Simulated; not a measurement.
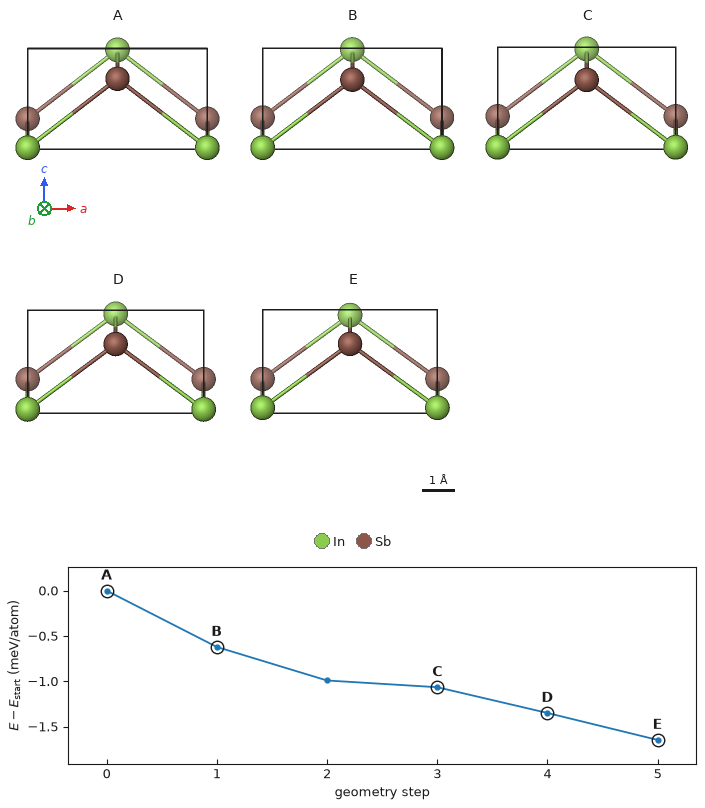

Frames of a relaxation of crystalline InSb (set up in Pmmn), marked on the history of the run. The picture is a ball-and-stick view of the cell of the calculation, seen along the b axis.

Case: volume × 0.88, shape and atoms relaxed.

Computed with DFT PBE, scalar-relativistic, plane waves, PAW. Settings: plane-wave cutoff 420 eV; k-point mesh 8 × 8 × 14; occupations gaussian; smearing width 0.1 eV; no spin polarisation; cell relaxed at fixed volume; force threshold 0.01 eV/Å; at most 30 steps.

Describe the path.

Answer. The run was cut off at its time limit before it had confirmed the relaxation, so the last structure need not be the relaxed one. Over 5 geometry steps the energy falls by 1.6 meV per atom. Largest force component: 0.049 eV/Å at the start, 0.03 eV/Å at the end. Pressure: 7.40 GPa at the start and 7.04 GPa at the end. The largest moves relative to the cell, 0.12 Å, are those of In atoms. By element the largest moves are In 0.12 Å, Sb 0.09 Å. The drawn cell changes at constant volume: a 5.623 → 5.468 Å (−2.7 %), b 5.657 → 5.666 Å (+0.2 %), c 3.149 → 3.233 Å (+2.7 %). Some distances before and after: In–Sb 3.544 → 3.386 Å, Sb–Sb 3.149 → 3.233 Å, In–Sb 3.610 → 3.669 Å, In–Sb 2.981 → 3.000 Å. Bond angles that change, for instance: In–Sb–In 141.1° → 131.4°, Sb–In–Sb 141.1° → 131.4°, In–Sb–Sb 109.4° → 114.3°. The space group stays Pmmn (No. 59). From step 0 to 1: Sb atoms move most (0.04 Å), energy −0.6 meV per atom. From step 1 to 3: Sb atoms move most (0.03 Å), energy −0.4 meV per atom. From step 3 to 4: In atoms move most (0.06 Å), energy −0.3 meV per atom. From step 4 to 5: In atoms move most (0.05 Å), energy −0.3 meV per atom.

Time and hardware: the PBE fixed-volume relaxation behind this (4 atoms in its input) was stopped at its time limit after 4.2 min of wall time on one thread of Intel Xeon at 2.7 GHz, with a peak memory of 0.77 GiB. Command: `dft run input.yaml --threads 1 --pin off --max-ram 2560MiB --backend cpu --events-out ev --progress --plain --runs-dir out`. The host was shared with other jobs. The program was a development build.
